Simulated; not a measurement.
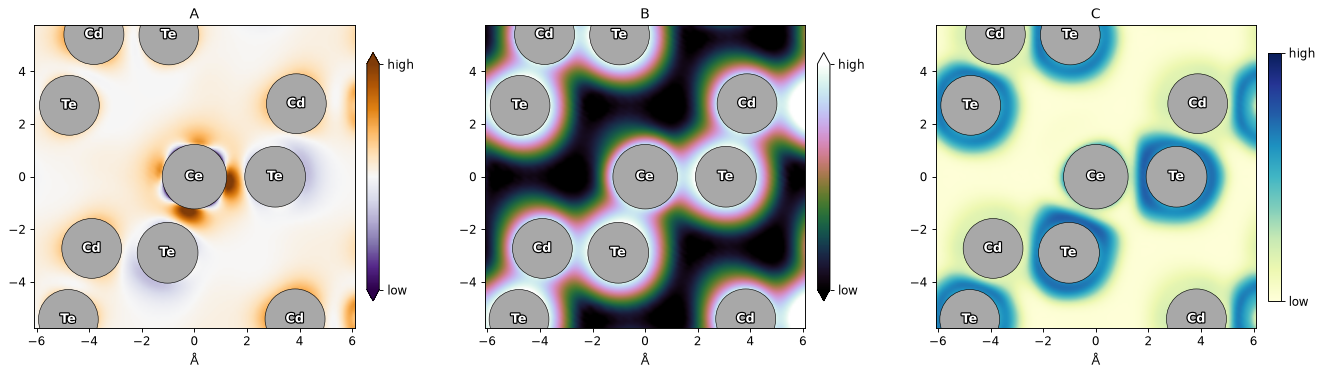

CeCd₁₅Te₁₆ (cell with a defect): 3 fields on the (011̄) plane of the calculation cell, with unlabelled colour scales. Grey discs cover the atomic cores.

The SCF solution may not be the lowest one; Hubbard U of 5 eV on Ce f only; spin-polarised.

The calculation used DFT PBE+U, scalar-relativistic, plane waves, PAW.

Question: Which field does each panel show? The fields are: electron localisation function, spin density and valence pseudo-density.

Answer: Panel A: spin density (confined to the magnetic sites and close to zero elsewhere). Panel B: valence pseudo-density. Panel C: electron localisation function. From the grid: Cd–Te (2.85 Å): the density is about 0.33 e/Å³ at the midpoint; the ELF is about 0.50 at the midpoint and 0.15 at its lowest between the atoms. Ce–Te (3.07 Å): ρ is about 0.3 e/Å³ halfway; the ELF peaks at about 0.75 in the valence shell of Te, 1.3 Å from its nucleus, and drops to about 0.25 between the two atoms.

Time and hardware: the PBE+U relaxation behind this (32 atoms in its input) took 9.8 min (wall time) on 8 threads of Intel Xeon at 2.5 GHz (Skylake/Cascade Lake), with a peak memory of 9.9 GiB. The host was shared with other jobs. The program was a development build.
